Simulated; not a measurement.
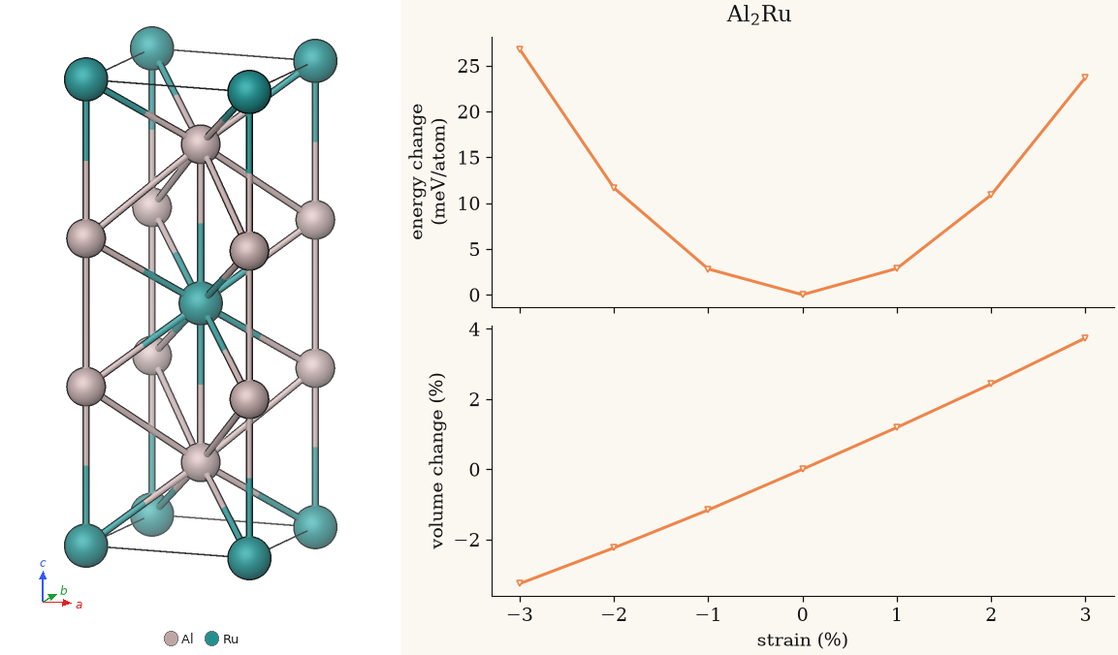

Plotted: energy change and volume change against strain for Al₂Ru, space group I4/mmm (No. 139). The cell is drawn beside the plot.

The given structure:
```xyz
6
Lattice="3.1214 0.0000 0.0000 0.0000 3.1214 0.0000 0.0000 0.0000 8.4231" Properties=species:S:1:pos:R:3 pbc="T T T"
Al    1.5607    1.5607    1.3399
Al    0.0000    0.0000    2.8716
Al    0.0000    0.0000    5.5515
Al    1.5607    1.5607    7.0832
Ru    0.0000    0.0000    0.0000
Ru    1.5607    1.5607    4.2116
```

Method: energy, stress and cell of a relaxed crystal along a series of strains, atoms and what the cell freedom names relaxed within the symmetry; plane waves with PAW datasets, Γ-centred k mesh; energies extrapolated to zero smearing. Level: PBEsol, no spin polarisation.

wave cutoff 420 eV; k mesh 12×12×4; occupations Gaussian; smearing width 0.1 eV; strain kind biaxial in the ab plane; cell freedom length and tilt of c free.

Q: Is the given structure stable along this path?

A: Yes: the energy rises on both sides of the starting structure, which is therefore a minimum along this path.

Q: What does the volume change do across the range?

A: It rises from −3.26 % at strain −3 % to 3.74 % at 3 %.

Wall-clock times with 6 atoms in the input: PBEsol single point, 11 s on one thread of Intel Xeon Platinum 8259CL (Skylake/Cascade Lake); PBEsol cell relaxation (6 runs), 42 to 58 s each on one thread of Arm Neoverse V2. The times give a sense of scale, and aren't a controlled comparison. The hosts were shared, so the times are rough. The program was a development build.
